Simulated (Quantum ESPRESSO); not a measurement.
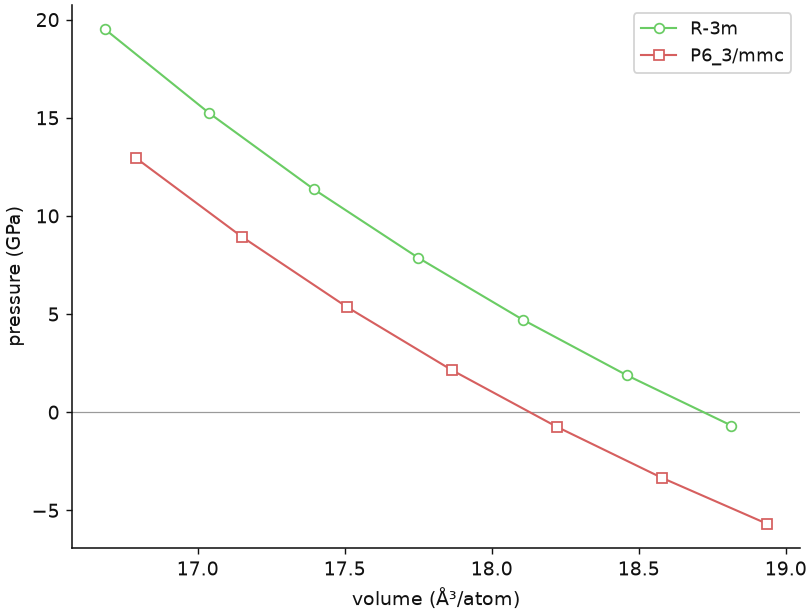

How it was computed, with Quantum ESPRESSO 7.5: plane-wave DFT, no spin polarisation; energies at scaled volumes of the given cell, shape and fractions fixed, counted from the fit's minimum, third-order Birch-Murnaghan fit. Level: PBE.

occupations Fermi–Dirac; smearing width 0.05 eV.

Pressure against volume, with one curve for each structure, for MoS₂.

Settings that differ: R-3m: density cutoff 5990 eV, wave cutoff 816 eV, k mesh 10×10×10, potentials SSSP-1.3-efficiency-PBE; P6_3/mmc: density cutoff 3810 eV, wave cutoff 952 eV, k mesh 10×10×3, potentials SG15-PBE-1.2.

The fitted equilibrium volumes, smallest first, are P6_3/mmc 18.132, R-3m 18.720 Å³/atom. The fitted bulk moduli, smallest first, are R-3m 132.2, P6_3/mmc 142.9 GPa. For R-3m, the pressure falls from 19.51 GPa at volume 16.685 Å³/atom to −0.68 GPa at 18.815 Å³/atom, and changes sign near 18.72 Å³/atom. For P6_3/mmc, the pressure falls from 12.93 GPa at volume 16.79 Å³/atom to −5.68 GPa at 18.94 Å³/atom, and changes sign near 18.13 Å³/atom.

Keep in mind: the atomic fractions, and in a volume scan the shape, are frozen while scaling, which makes layered, chain and framework solids too stiff.

One of the inputs:
```
&CONTROL
  calculation = 'scf'
  prefix = 'pwscf'
  outdir = './tmp'
  pseudo_dir = './pseudo'
  tprnfor = .true.
  tstress = .true.
  disk_io = 'nowf'
/
&SYSTEM
  ibrav = 0
  nat = 6
  ntyp = 2
  ecutwfc = 70
  nbnd = 36
  occupations = 'smearing'
  smearing = 'fd'
  degauss = 0.00367493
/
&ELECTRONS
  conv_thr = 1.2d-09
  electron_maxstep = 120
  mixing_beta = 0.5
/
ATOMIC_SPECIES
Mo    95.9500 Mo_ONCV_PBE-1.2.upf
S     32.0600 S_ONCV_PBE-1.2.upf
CELL_PARAMETERS angstrom
   3.1690000000    0.0000000000    0.0000000000
  -1.5845000000    2.7444345046    0.0000000000
   0.0000000000    0.0000000000   12.3240000000
ATOMIC_POSITIONS crystal
Mo     0.6666666667    0.3333333333    0.7500000000
Mo     0.3333333333    0.6666666667    0.2500000000
S      0.6666666667    0.3333333333    0.3770000000
S      0.3333333333    0.6666666667    0.8770000000
S      0.6666666667    0.3333333333    0.1230000000
S      0.3333333333    0.6666666667    0.6230000000
K_POINTS automatic
10 10 3 0 0 0
```

Launched with:
```bash
OMP_NUM_THREADS=1 mpirun -n 2 pw.x -nk 2 -in pw.in > pw.out
```

Of two timed runs behind this (PBE equation of state; inputs of 3 to 6 atoms), the shorter needed 8 min of wall time and the longer 19 min, on 2 MPI ranks of Arm Neoverse V1. The hosts were shared with other jobs, which can slow a run.
